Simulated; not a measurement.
```
Tl S
1.0
     7.99583    0.00000    0.00000
     0.00000    7.99583    0.00000
     0.00000    0.00000    6.97127
Tl S
8 8
Cartesian
  0.0000 3.9979 1.7428
  3.9979 0.0000 5.2284
  3.9979 0.0000 1.7428
  0.0000 3.9979 5.2284
  0.0000 0.0000 1.7428
  3.9979 3.9979 5.2284
  0.0000 0.0000 5.2284
  3.9979 3.9979 1.7428
  1.3617 5.3596 0.0000
  5.3596 1.3617 3.4856
  2.6362 1.3617 0.0000
  6.6341 5.3596 3.4856
  6.6341 2.6362 0.0000
  2.6362 6.6341 3.4856
  1.3617 2.6362 3.4856
  5.3596 6.6341 0.0000
```

Space group I4/mcm.

Method: DFT PBE, scalar-relativistic, plane waves, PAW.

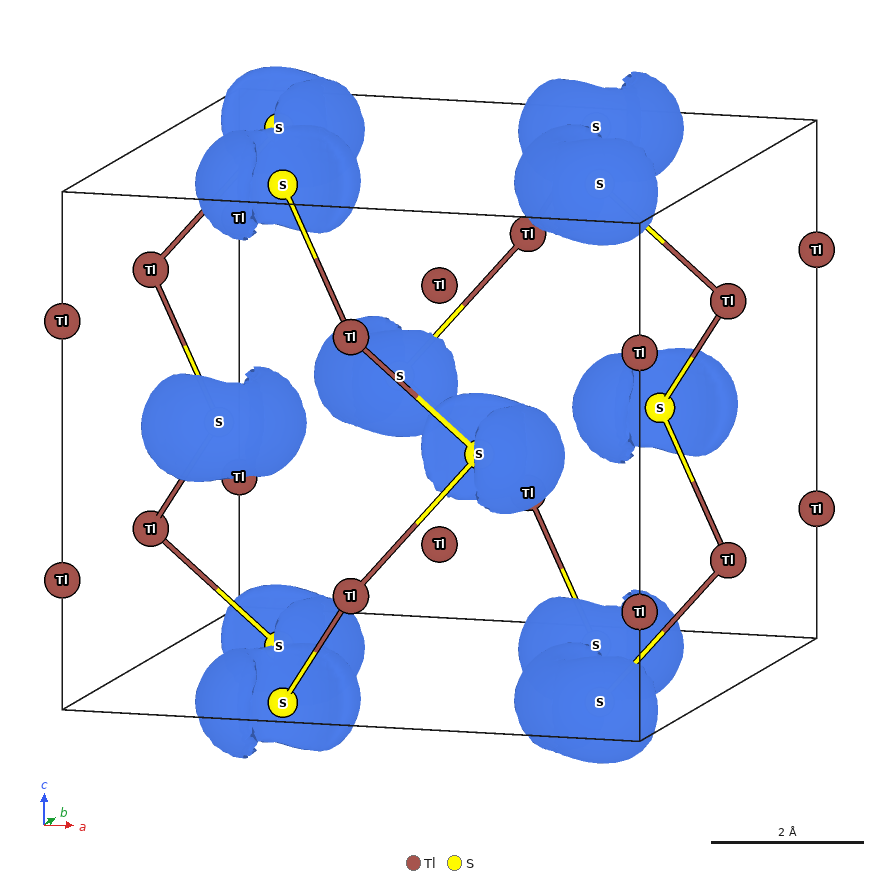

TlS. Isosurface of the ELF at 0.85 (blue), seen slightly off an axis. Core shells and regions of very low density are left out. Sticks mark near contacts.

Question: Where are the electrons localised?

Answer: The surface consists of eight regions wrapped around S (the valence shell of each), counted in one cell of 16 atoms. Regions shared between cells count once. Along the contacts the grid gives the following. Tl–S (2.60 Å): the ELF peaks at about 0.85 in the valence shell of S, 0.8 Å from its nucleus, and drops to about 0.25 between the two atoms.

Question: Metal or insulator at this level of theory?

Answer: It is gapped, with a Kohn–Sham gap of 0.77 eV at the computed k-points (the band edges may lie off the mesh, which would make the gap smaller).

The PBE cell relaxation behind this (8 atoms in its input) took 42 s on one thread of Intel Xeon at 2.7 GHz, with a peak memory of 0.6 GiB. Command: `dft run input.yaml --threads 1 --pin off --max-ram 2560MiB --backend cpu --events-out ev --progress --plain --runs-dir out`. The host was shared, so the time is rough. The program was a development build.
